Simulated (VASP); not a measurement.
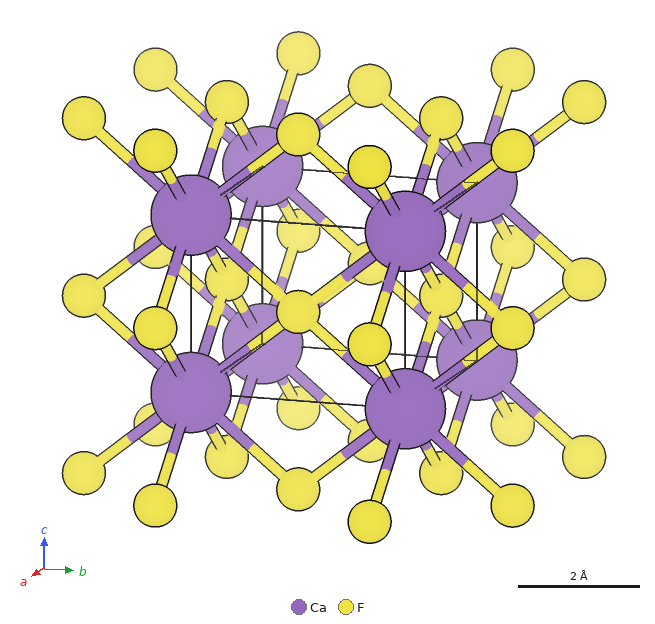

CaF₂, space group P4/mmm (No. 123), a = 3.750 Å, b = 3.750 Å, c = 3.023 Å, α = 90.00°, β = 90.00°, γ = 90.00°. A ball-and-stick rendering, viewed slightly off an axis. The wireframe shows the conventional unit cell. The first bonded neighbours in the surrounding cells are also shown. The cell is a structure listed in the Materials Project. It needn't be the stable form of this composition.

One fixed geometry was run with a growing share of exact exchange in a hybrid functional. Alike in all runs: VASP 6.6.1; functional PBE0(alpha); VASP's PAW PBE potentials, release 64 (Ca_sv, F); cutoff 520 eV; k mesh 4 × 4 × 5 on the run's cell of 3 atoms; occupations fermi-dirac, width 0.05 eV; no spin polarisation; no spin-orbit coupling.

| share of exact exchange | gap (eV) | pressure (GPa) |
| --- | --- | --- |
| 0.05 | 5.77 | -0.4 |
| 0.10 | ? | ? |
| 0.15 | 7.01 | -1.1 |
| 0.20 | 7.64 | -1.5 |
| 0.25 | 8.26 | -1.9 |
| 0.30 | 8.89 | -2.3 |
| 0.40 | 10.15 | -3.0 |
| 0.50 | 11.42 | -3.7 |

Fit a straight line to the gaps given and fill in the missing row.

The line is gap = 5.13 eV + 12.56 eV × share, which gives 6.38 eV at 0.10. The run gave 6.39 eV and a pressure of -0.8 GPa.

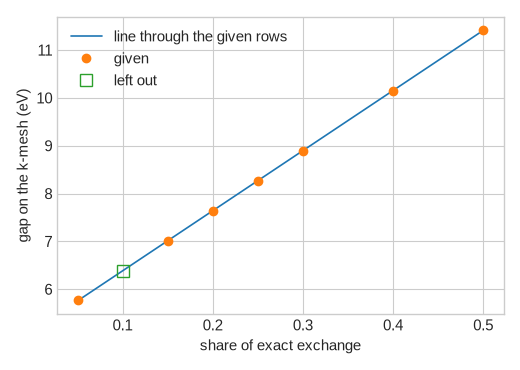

Gap against the share of exact exchange. Gaps are the least found on the k-mesh; a mesh with odd divisions misses some points on the zone boundary, so where the band edges lie there the true gap is smaller.

Caveat: the PAW data sets were made with another functional, which shifts forces and pressure a little.

Time and hardware: 8 timed runs behind this (PBE0(alpha) single point; inputs of 3 atoms) took 3.9 to 5.7 min of wall time each (median 5.2 min), on one MPI rank of Intel Xeon 6975P-C (Granite Rapids). Launch command: `mpirun -np 1 vasp_std > vasp.out`. The hosts were shared with other jobs, which can slow a run.
